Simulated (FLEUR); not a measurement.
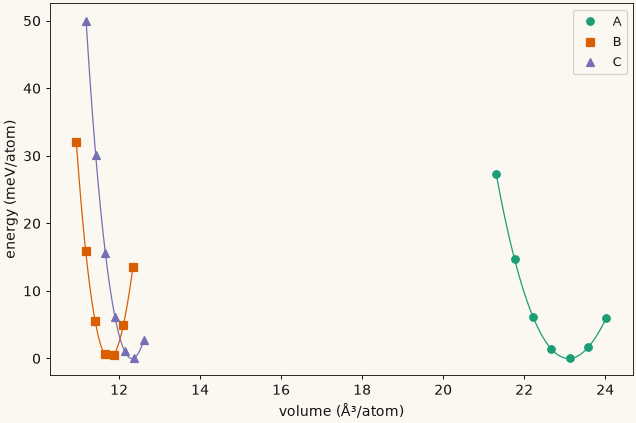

Plotted: energy against volume, with one curve for each compound, for BP, MgS and ZnO (all in space group P6_3mc (No. 186)). The labels are replaced by letters.

How it was computed, with FLEUR MaX-R8.1 (later development tree): all-electron LAPW DFT, no spin polarisation; energies at scaled volumes of the given cell, shape and fractions fixed, counted from the fit's minimum, third-order Birch-Murnaghan fit. Level: PBE.

occupations Fermi–Dirac; smearing width 0.05 eV; potentials all electron.

Question: Which letter stands for which compound?

Answer: A: MgS; B: BP; C: ZnO.

Note: the atomic fractions, and in a volume scan the shape, are frozen while scaling, which makes layered, chain and framework solids too stiff.
